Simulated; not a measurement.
**Energy of Cu along a strain of the cell**

System: Cu (1 atom in the cell).
Method: DFT r2SCAN, scalar-relativistic, plane waves, PAW, no spin polarisation.

The 7 runs differ only in the geometry, by a strain of the cell at fixed fractional positions. Against run 4, the strain is εyz = η. The structure derives from a Materials Project entry.

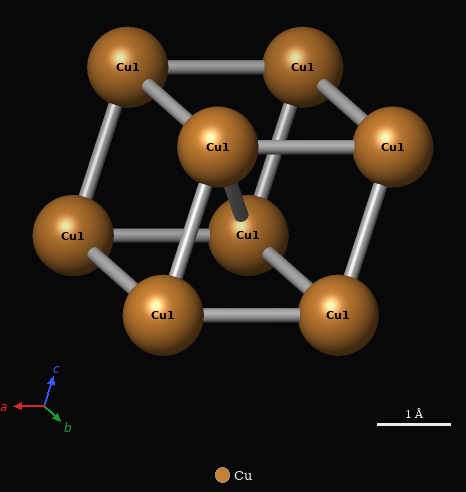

Figure 1. The structure of run 4 (ball-and-stick view of the cell of the calculation, seen at an oblique angle; atoms are numbered from 1 in the order of the input). An atom can appear more than once, as a periodic image.

**Input of run 4**
```yaml
crystal:
  lattice:
    - [-1.44279332, 1.4462335236, 1.3796884333]
    - [1.44279332, -1.4393531164, 1.3724744667]
    - [1.44279332, 1.4393531164, -1.3724744667]
  atoms:
    - { symbol: Cu, position: [0.0, 0.0, 0.0] }
basis:
  ecutwfc: 500
kpoints:
  mp_grid: { grid: [24, 24, 24] }
hamiltonian:
  xc: r2scan
scf:
  occupations: { method: gaussian, width: 0.15 }
output:
  forces: true
  stress: true
  eigenvalues: true
```

Command:
```bash
dft run input.yaml --threads 1 --pin off --max-ram 2560MiB --backend cpu --events-out ev --progress --plain --runs-dir out
```

Run 3 differs from it as follows:
```diff
-    - [-1.44279332, 1.4462335236, 1.3796884333]
-    - [1.44279332, -1.4393531164, 1.3724744667]
-    - [1.44279332, 1.4393531164, -1.3724744667]
+    - [-1.44279332, 1.4445134218, 1.3778849416]
+    - [1.44279332, -1.4410732182, 1.3742779584]
+    - [1.44279332, 1.4410732182, -1.3742779584]
```

**Results, with one run withheld**

| run | strain parameter η (%) | free energy per atom, from the lowest run given (meV) | pressure (GPa) |
| --- | --- | --- | --- |
| 1 | −1.2500 | 1.27 | 0.36 |
| 2 | −0.7500 | 0.25 | 0.31 |
| 3 | −0.1250 | ? | ? |
| 4 | 0.0000 | 0.00 | 0.29 |
| 5 | 0.1250 | 0.11 | 0.30 |
| 6 | 0.3750 | 0.44 | 0.32 |
| 7 | 0.6250 | 0.95 | 0.35 |

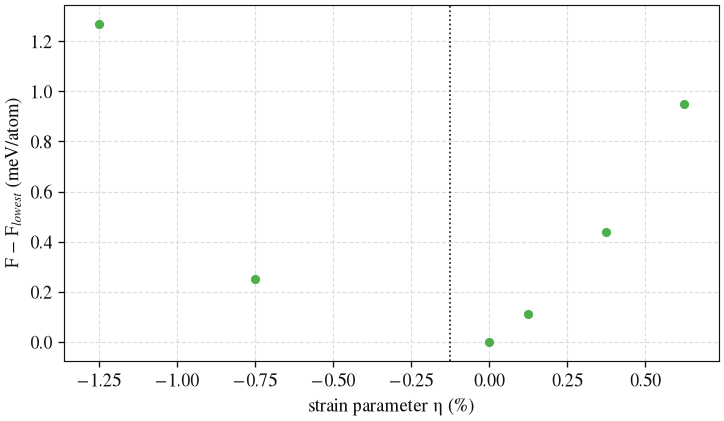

Figure 2. Free energy per atom of the runs given; the dotted line marks run 3.

Fit the runs given and predict run 3.

A cubic polynomial in the coordinate, fitted to the 6 runs given, misses them by under 0.01 meV per atom. With x = η + 0.1458, it reads F = −0.070152 + 0.28756 x + 1.3489 x² − 0.0095145 x³ (meV per atom). At run 3 it gives −0.06 meV per atom, and the run itself gives −0.06. The fit has its minimum at η = −0.2523 %.

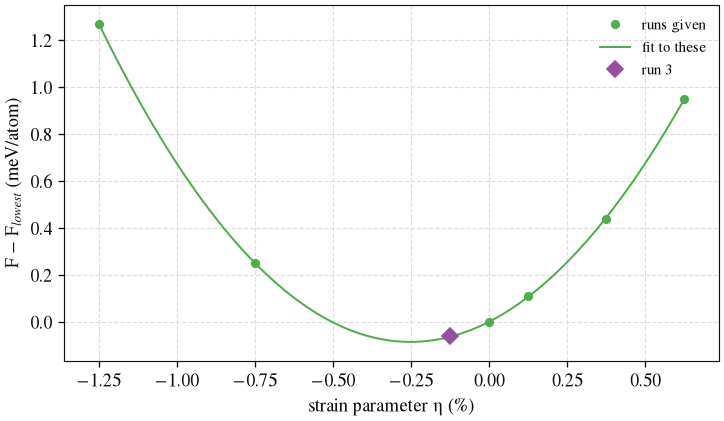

Figure 3. The fit and the withheld run.

**Output, shortened to warnings, some set-up lines, iterations and results (run 3)**
```
Basis set: ecut = 500 eV, 313 PW (Γ), exchange–correlation on 72×72×72 points (64 copies of the dense FFT grid, shifted against one another)
Symmetry: 4 space group operations
k-points: 3614 of 13824
Initial density: superposition of atomic densities (neutral atoms: chi_scale 0, normalization atom), corrected by the library's trained network
[...]
SCF iter   1: F=—  HF=-6631.221312 eV  |F-HF|=—  |Δ(HF+E_count)|=         —  Δρ=3.96e-2  dr2=9.82e-2  dr2_τ=7.30e-4  ethr=1.77e-3  ⟨swp⟩=5.0  Hψ=249443  notcnv=0
SCF iter   2: F=—  HF=-6631.232200 eV  |F-HF|=—  |Δ(HF+E_count)|=   1.09e-2  Δρ=3.88e-2  dr2=9.27e-2  dr2_τ=1.05e-3  ethr=5.17e-4  ⟨swp⟩=2.3  Hψ=115566  notcnv=0  defer=1466
SCF iter   3: F=—  HF=-6631.203235 eV  |F-HF|=—  |Δ(HF+E_count)|=   2.90e-2  Δρ=4.09e-3  dr2=1.09e-3  dr2_τ=8.33e-6  ethr=4.88e-4  ⟨swp⟩=2.2  Hψ=84691  notcnv=0  defer=1466
SCF iter   4: F=—  HF=-6631.203159 eV  |F-HF|=—  |Δ(HF+E_count)|=   7.62e-5  Δρ=3.51e-4  dr2=1.17e-5  dr2_τ=5.09e-7  ethr=5.71e-6  ⟨swp⟩=1.5  Hψ=63030  notcnv=0  defer=1464
SCF iter   5: F=—  HF=-6631.203163 eV  |F-HF|=—  |Δ(HF+E_count)|=   4.16e-6  Δρ=1.68e-4  dr2=1.44e-6  dr2_τ=4.53e-8  ethr=6.18e-8  ⟨swp⟩=2.2  Hψ=67353  notcnv=0  defer=1464
SCF iter   6: F=—  HF=-6631.203166 eV  |F-HF|=—  |Δ(HF+E_count)|=   2.93e-6  Δρ=4.23e-5  dr2=1.30e-7  dr2_τ=1.76e-9  ethr=7.60e-9  ⟨swp⟩=2.0  Hψ=69309  notcnv=0  defer=1464
SCF iter   7: F=-6631.203166 eV  HF=-6631.203166 eV  |F-HF|=1.48e-9  |Δ(HF+E_count)|=   2.30e-8  Δρ=4.86e-6  dr2=1.34e-9  dr2_τ=3.09e-11  ethr=5.26e-10  ⟨swp⟩=5.8  Hψ=216433  …
SCF 1 converged in 7 iterations: F = -6631.203166 eV  dr2 = 1.34e-9
SCF converged after 7 iterations
Free energy (F): -6631.203166 eV
Harris-Foulkes:  -6631.203166 eV  (|F-HF|=1.48e-9)
Internal energy: -6631.198912 eV  (E = F + TS)
E sigma→0 (E₀):  -6631.201039 eV
Entropy (-TS):   -0.004254 eV (-4.254 meV/atom)
Fermi energy:    17.223199 eV
--- Per-component energies (eV) ---
  E_band       = -375.428091
  E_kinetic    = 299.995639
  E_local      = -4004.932293  (includes V_loc(G=0)·N_el)
  E_nonlocal   = 395.557914
  E_hartree    = 1770.576151
  E_xc         = -83.900872
  E_vxc        = -124.820102  (∫ρ·V_xc dr)
  E_paw        = -1678.260079  (= ΣΔE_a)
  E_vpaw       = -491.368282  (= ΣTr[D̂ρ^β])
  E_aug_tail   = 0.000155  (compensation charges beyond the density's cutoff)
  E_vtau       = 8.983442  (kinetic-family band-sum trace: ∫τ·v_τ [+ j·A + Jᵃ·Aᵃ] dr)
  E_ewald      = -3329.934419
  E_core_change = -0.301108  (= ΣΔE_core)
  E_smearing   = -0.004254  (= −TS)
  E_closure    = -0.000000  (closes the sum)
  Σ components = -6631.203166   (vs F -6631.203166, Δ=0.00e0)
--- Forces (eV/Å), atoms counted from 1 ---
  atom   1  Cu     0.00000000    -0.00000000     0.00000000
  max |Σ_I F_I| component: 2.47e-32 eV/Å
--- Stress (GPa, compression-positive) ---
        0.279029      -0.000000      -0.000000
       -0.000000       0.277343      -0.234376
       -0.000000      -0.234376       0.303321
  P = ⅓ Tr σ = 0.2866 GPa (2.866 kbar)
```

Run times: 7 timed runs behind this (r2SCAN single point) took 70 to 84 s of wall time each (median 78 s), on one thread of Arm Neoverse V1. The hosts were shared with other jobs. The program was a development build.
